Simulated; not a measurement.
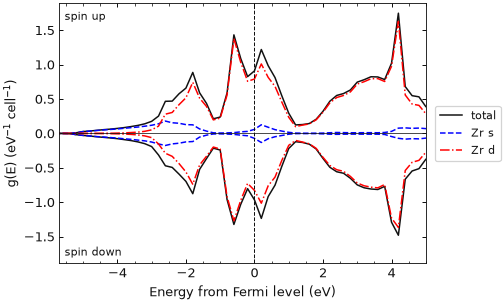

Density of states of bcc Zr, space group Im-3m (No. 229), 1 atom in the primitive cell (cubic a = 3.620 Å). Level of theory: PBEsol, all-electron LAPW, collinear spin, random start that ends with little or no moment, no spin-orbit coupling, 10×10×10 k mesh in the self-consistent step, Gaussian smearing of 0.01 eV. Energies are counted from the Fermi level. The partial curves are projected on atomic shells. Spin-down states are drawn negative.

It is a metal. The density of states at the Fermi level is about 2 per eV and cell (mean within 0.25 eV). By projected weight, the states within 0.3 eV of the Fermi level are Zr d almost alone. At the Fermi level spin up gives about 0.98 and spin down about 1 states per eV, a polarisation (up − down)/(up + down) of about 0.0. Over the range shown, the centre of the Zr d weight lies 1.3 eV above the Fermi level, and about 32 % of the shell is filled.

The density of states comes from the program's own step for it, whose mesh and broadening can differ from those of the self-consistent step. The cell is at −7 GPa in this functional. This isn't the form of Zr at room conditions, which is hcp.

Run time: the run behind this needed 6.4 s of wall time on one thread of AMD EPYC 9R45 (Zen 5), with a peak memory of 0.36 GiB. The command was `dft run input.yaml --threads 1 --pin off --max-ram 2560MiB --backend cpu --events-out ev --progress --plain --runs-dir out`. The host was shared, and the program was a development build.
